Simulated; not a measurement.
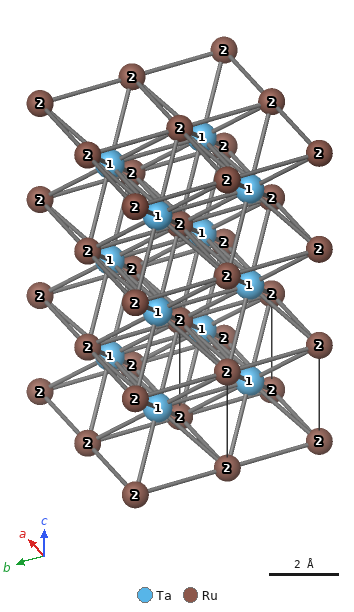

Reference structure: a crystal of TaRu (set up in P4/mmm). Style: ball-and-stick. Shown: the cell of the calculation, repeated 2 × 2 × 3 with one cell outlined, from a free direction.

Theory: DFT PBEsol, scalar-relativistic, plane waves, PAW. Settings: plane-wave cutoff 420 eV; k-point mesh 14 × 14 × 12; occupations gaussian; smearing width 0.1 eV; no spin polarisation.

Now this is done to it. The volume is changed by +6.0 %. The cell's shape and the atoms are relaxed at that volume.

Q: Predict the response.

A: Energy change: +43.2 meV per atom. The pressure goes from 0.0 to −14.1 GPa. The volume changes by +6.0 %, with a = b 3.023 → 3.082 Å (+1.9 %), c 3.387 → 3.456 Å (+2.0 %). The atoms keep their places relative to the cell (all moves are under 0.005 Å). Among the bonded contacts that change: Ta–Ta 3.023 → 3.082 Å, Ru–Ru 3.023 → 3.082 Å, Ru–Ta 2.727 → 2.781 Å. The space group stays P4/mmm (No. 123).

Drawn alike, the variant:

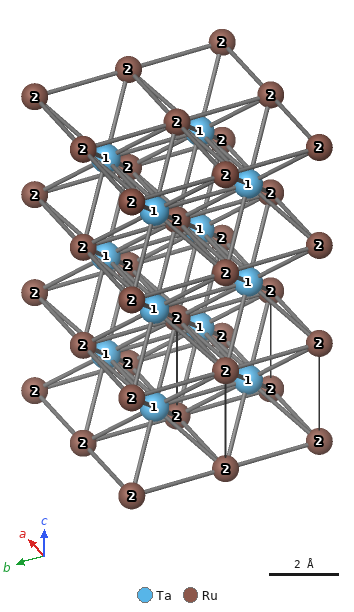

Wall time of the runs with 2 atoms in the input: PBEsol fixed-volume relaxation, 33 s; PBEsol single point, 42 s. They ran on one thread of Intel Xeon Platinum 8488C (Sapphire Rapids). Each time covers all that its run computed. The hosts were shared with other jobs. The program was a development build.
